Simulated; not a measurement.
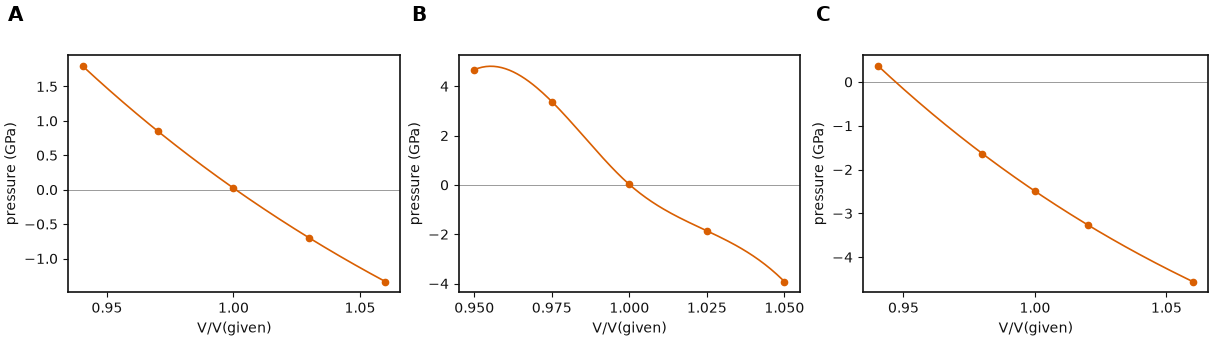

Each panel shows the pressure against V/V(given) for one of these solids: EuS, Fm-3m (No. 225), 26.4 Å³/atom; FeP, Fm-3m (No. 225), 12.9 Å³/atom; Gd, Pm-3m (No. 221), 34.7 Å³/atom.

Calculation: periodic Kohn-Sham DFT of a crystal at fixed atoms, scaled to the stated factor times the given cell; pressure positive in compression, energy less spherical unpolarised free atoms. Level: PBE, collinear spin. The state reached is ferromagnetic.

Match the panels to the solids.

Answer. A is Gd (pressure from −1.335 GPa to 1.794 GPa); B is FeP (pressure from −3.921 GPa to 4.671 GPa); C is EuS (pressure from −4.557 GPa to 0.358 GPa).

For EuS, limits of the calculation: no spin-orbit coupling on heavy atoms; open f shell, the state may not be the lowest.

For FeP, limits of the calculation: the moment on Fe can depend on the start.

For Gd, limits of the calculation: no spin-orbit coupling on heavy atoms; open f shell, the state may not be the lowest.

Run times: 15 timed runs behind this took 8.5 to 28 s of wall time each (median 12 s), on one thread (processor not recorded). The program was a development build.
